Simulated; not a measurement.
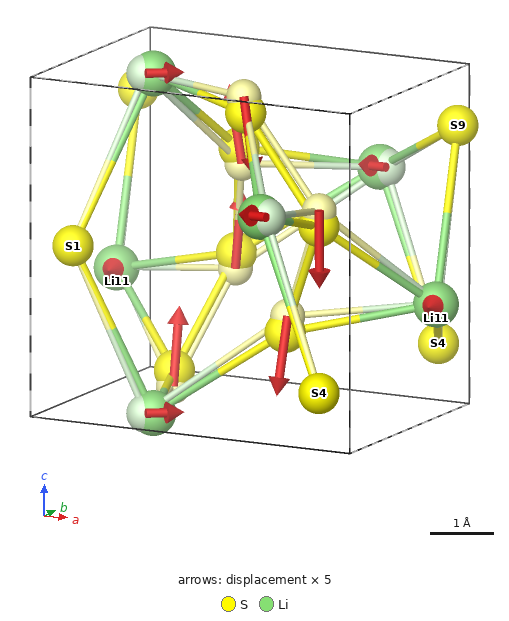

A relaxation of crystalline LiS₃ (set up in P3_221). The starting structure is drawn faded, the final one solid; red arrows show the displacements, 5 times their true length.

The picture is a ball-and-stick view of the cell of the calculation, seen slightly off an axis.

Case: 3 Li put on empty site 1 of 1 host cells, relaxed.

Level of theory: DFT PBE+D3(BJ), scalar-relativistic, plane waves, PAW. Set-up: plane-wave cutoff 420 eV; k-point mesh 6 × 6 × 6; occupations gaussian; smearing width 0.1 eV; no spin polarisation; cell and atoms relaxed; force threshold 0.025 eV/Å; at most 70 steps.

Which element moves most?

Sulfur: up to 0.26 Å, against 0.13 Å for lithium.

What happened in the run?

The energy falls by 9.0 meV per atom in 4 accepted moves (5 points after the start). The largest force component goes from 0.3 to 0.024 eV/Å. Pressure: −0.22 GPa at the start and 0.01 GPa at the end. At 1 point the geometry stayed and the basis and grid were re-selected for the new cell (energy shift of less than 0.05 meV per atom at most each time). The largest moves relative to the cell, 0.26 Å, are those of S atoms. By element the largest moves are S 0.26 Å, Li 0.13 Å. The drawn cell changes as follows: a = b 7.224 → 7.215 Å (−0.1 %), c 5.441 → 5.435 Å (−0.1 %); the volume changes by −0.3 %. Near-neighbour distances that change, for instance: Li–S 2.938 → 2.690 Å, Li–S 2.490 → 2.607 Å, Li–S 2.974 → 3.021 Å, S–S 2.176 → 2.154 Å. Bond angles that change, for instance: S–S–Li 78.8° → 71.2°, S–Li–S 129.9° → 135.3°, S–Li–S 98.0° → 94.4°. The space group stays P3_221 (No. 154).

Time and hardware: the PBE+D3(BJ) cell relaxation behind this (12 atoms in its input) took 1.9 min on 2 threads of Arm Neoverse V1, with a peak memory of 0.63 GiB. Command: `dft run input.yaml --threads 2 --pin off --max-ram 5120MiB --backend cpu --events-out ev --progress --plain --runs-dir out`. The machine was shared, and the program was a development build.
